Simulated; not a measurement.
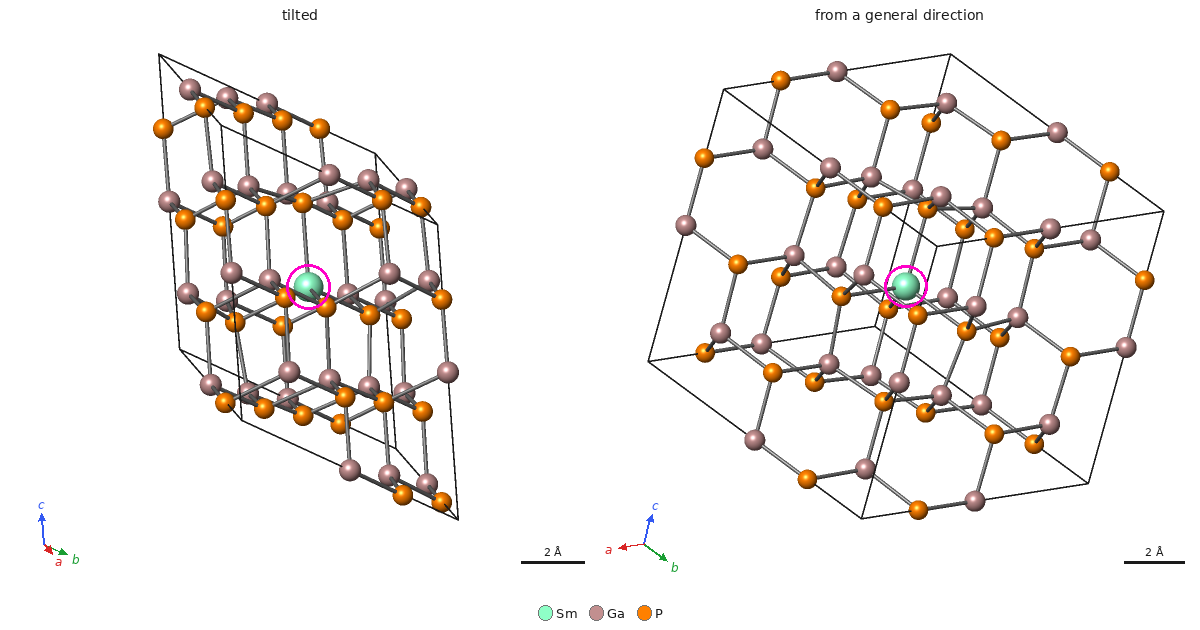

A ball-and-stick rendering, viewed slightly off an axis and from a general direction. One supercell is framed, with atoms on its boundary repeated. The host is GaP, in a cell of 32 sites, and the cell carries a charge of -1. A ring marks the defect's site.

Where does the cell differ from the host, and how?

Samarium on a gallium site (a substitutional impurity). It is bonded to four P in a tetrahedral arrangement at about 2.7 Å.

The atoms were relaxed in the host's cell with the program, DFT PBE, scalar-relativistic, plane waves, PAW.

Time and hardware: the PBE relaxation behind this (32 atoms in its input) took 1.8 min on 8 threads of Arm Neoverse V1, with a peak memory of 2.6 GiB. The machine was shared, so the time is rough. The program was a development build.
